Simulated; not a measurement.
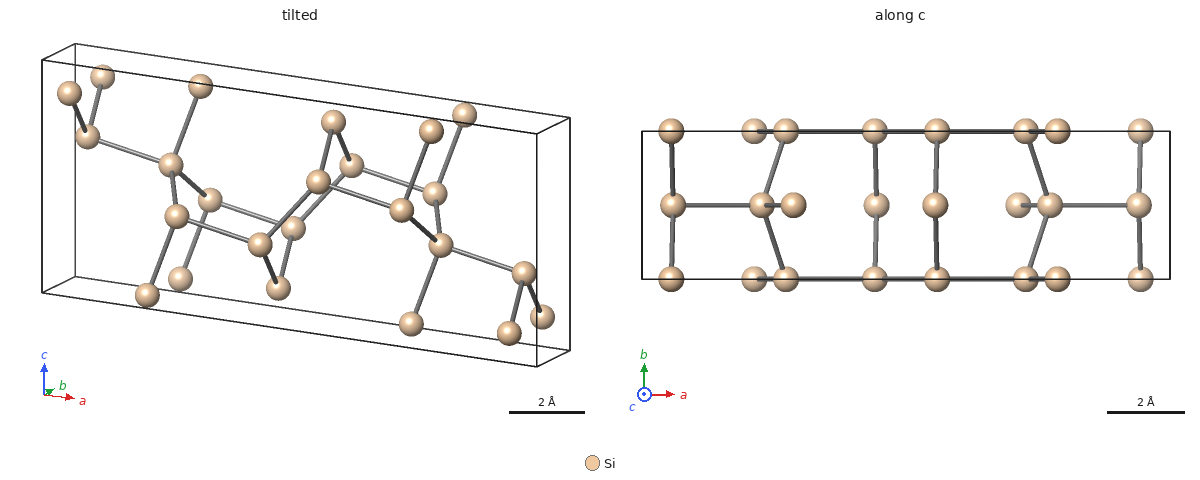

Structure drawing (ball-and-stick), viewed slightly off an axis and along the c axis. One conventional unit cell is outlined, and atoms on its boundary appear in each equivalent place.

Si, space group C2/m (No. 12), a = 13.839 Å, b = 3.851 Å, c = 6.335 Å, α = 90.00°, β = 96.78°, γ = 90.00°. Origin of the cell: a structure listed in the Materials Project. Earlier steps of the study may have refined or changed the cell and positions. An electronic-structure calculation with the program was run on it.

This one geometry was computed with an electronic-structure code (DFT, plane waves, PAW) at four levels of theory: r2SCAN, PBE, HSE06 and PBE0. It was relaxed beforehand with r2SCAN.

Which level gives the highest pressure at this volume, and what does that say about its equilibrium volume?

Highest: PBE (1.2 GPa), which points to the largest equilibrium volume. Lowest, with the smallest volume: r2SCAN (0.0 GPa), HSE06 (-0.2 GPa) and PBE0 (-0.4 GPa). Levels within 0.5 GPa of each other can't be told apart.

How does the band gap change with the level of theory?

PBE: a gap of 0.26 eV, indirect; r2SCAN: a gap of 0.41 eV, indirect; HSE06: a gap of 0.81 eV, indirect; PBE0: a gap of 1.46 eV, indirect.

Collect the results in a table.

| level | cutoff (eV) | k-mesh of the run's cell | gap (eV) | pressure (GPa) |
| --- | --- | --- | --- | --- |
| r2SCAN | 500 | 8×8×4 | 0.41 | 0.0 |
| PBE | 420 | 8×8×4 | 0.26 | 1.2 |
| HSE06 | 420 | 4×4×2 | 0.81 | -0.2 |
| PBE0 | 420 | 4×4×2 | 1.46 | -0.4 |

Gaps are taken on the k-mesh, the band path or extra points of each run.

Wall times with 8 atoms in the input: PBE band structure, 15 s; r2SCAN single point, 27 s; HSE06 single point, 3 min; PBE0 single point, 3.1 min. They ran on 4 threads of AMD EPYC (Zen 3). Launch command: `dft run input.yaml --threads 4 --pin off --max-ram 5529MiB --backend cpu --events-out ev --progress --plain --runs-dir out`. Each time covers all that its run computed. The hosts were shared, so the times are rough. The program was a development build.
